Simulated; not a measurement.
Start from this file.

```
K Te
1.0
    -8.07936   -4.03968   -4.03968
    -4.03968   -8.07936    4.03968
    -8.07936    4.03968    4.03968
K Te
12 6
Cartesian
  -6.0152 -2.1072 -1.8831
  -6.1648 -6.1787 1.9304
  -10.3027 -5.9070 -2.0848
  -14.1686 -6.1817 2.0427
  -9.9663 -1.9738 2.1124
  -10.0461 -6.1181 5.9743
  -9.8718 -2.3002 -1.9413
  -10.0847 -6.2316 1.8424
  -6.1047 -2.2704 2.1949
  -10.0221 -1.9975 6.1191
  -14.1959 -2.1433 2.0444
  -13.9957 -6.0813 5.9123
  0.0000 0.0000 0.0000
  -16.1483 -4.2572 4.0538
  -12.0888 -0.1248 4.0525
  -8.0646 -4.0633 3.9391
  -12.0032 -4.1077 -0.1860
  -7.9413 -0.1462 -0.1128
```

Describe what this structure looks like.

Composition: K₂Te. The structure is triclinic, space group P1. It is a distorted form of a face-centred cubic structure, space group Fm-3m (No. 225) within 0.45 Å: antifluorite. In the cell are 12 K, 6 Te, which makes 6 formula units. Te is coordinated by eight K in a distorted cubic arrangement at 3.12 to 3.89 Å. The bonds build a three-dimensional framework.

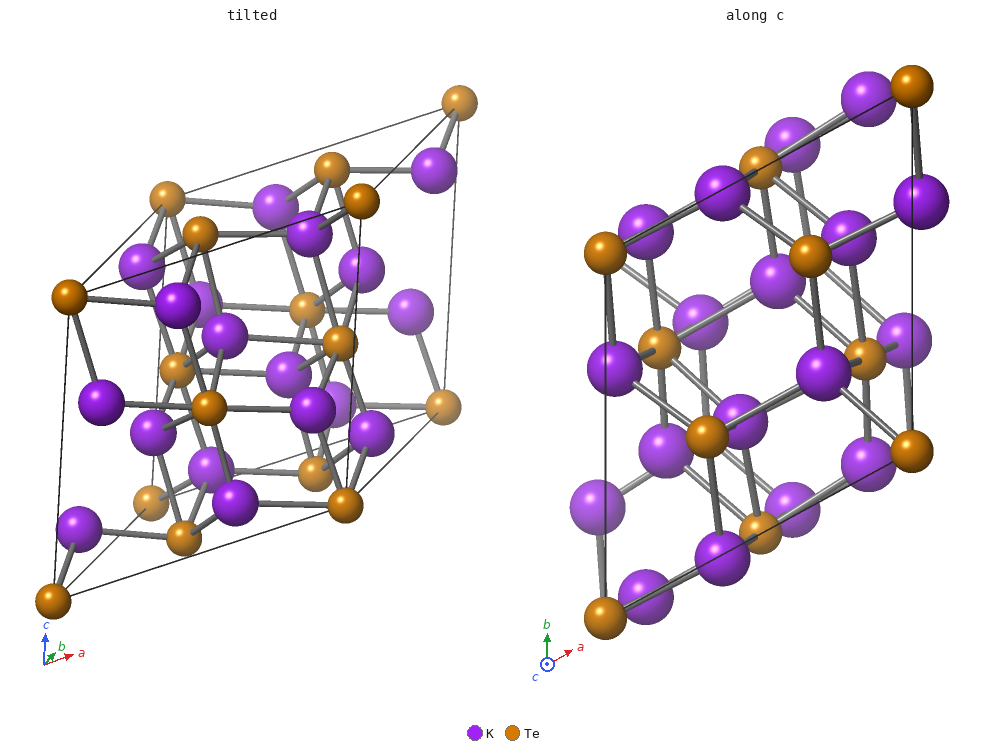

This ball-and-stick model is shown slightly off an axis and along the c axis. The lines enclose the unit cell; boundary atoms appear with their images. Colours: potassium purple, tellurium orange.

Source of the structure: a structure as deposited in the Crystallography Open Database. The cell is a frame of a molecular-dynamics run on it. An electronic-structure calculation with the program was run on it.

At this level of theory the cell isn't at rest (force components up to 0.8 eV/Å), so its distances can differ from those at equilibrium, the more so the softer the solid.
